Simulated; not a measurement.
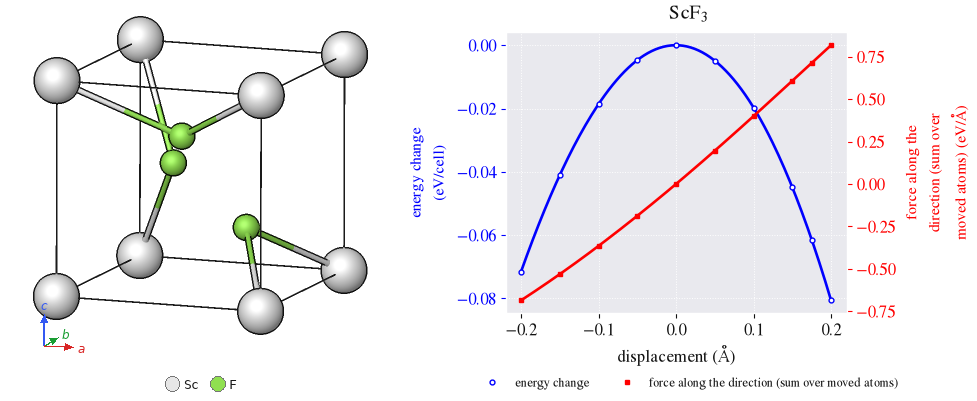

The plot gives the computed energy change and force along the direction (sum over moved atoms) against displacement for ScF₃, space group R32 (No. 155). The cell is drawn beside the plot.

Structure:
```yaml
crystal:
  lattice:
    - [2.83342, 1.63587, 2.33926]
    - [-2.83342, 1.63587, 2.33926]
    - [0.00000, -3.27175, 2.33926]
  atoms:
    - { symbol: Sc, position: [0.00000, 0.00000, 0.00000] }
    - { symbol: F, position: [0.50000, 0.27500, 0.72500] }
    - { symbol: F, position: [0.72500, 0.50000, 0.27500] }
    - { symbol: F, position: [0.27500, 0.72500, 0.50000] }
```

Computed with an electronic-structure code: all atoms of one element of a crystal moved along a line, all else fixed, by plane-wave density functional theory with PAW datasets, free energies less that of the undisturbed cell; scalar-relativistic. Level: LDA, no spin polarisation.

- wave cutoff: 420 eV
- k mesh: 6×6×6
- occupations: Gaussian
- smearing width: 0.05 eV
- k shift: (0, 0, 0) (mesh steps)
- start: as given
- moved element: Sc
- direction: (−0.8631, 0.209, −0.4597) (Cartesian unit vector)

Is the given structure stable along this path?

Answer. No: the energy falls on both sides, so the starting structure is a maximum along this path and is unstable to this distortion.

Where does the curve of the energy change have its lowest point?

Answer. The lowest computed point is at displacement 0.200 Å (−0.0806 eV/cell), at the edge of the range, so the minimum may lie beyond it; the curve passes over a maximum at 0.000 Å (0.0000 eV/cell).

Limits of the calculation: reference crystal is not relaxed.

Time and hardware: 9 of the runs behind this (LDA single point; inputs of 4 atoms) took 4.6 to 27 s of wall time each (median 26 s), on one thread of Arm Neoverse N1 or Arm Neoverse V2. Launch command: `dft run input.yaml --threads 1 --pin off --max-ram 2560MiB --backend cpu --events-out ev --progress --plain --runs-dir out`. The hosts were shared with other jobs. The program was a development build.
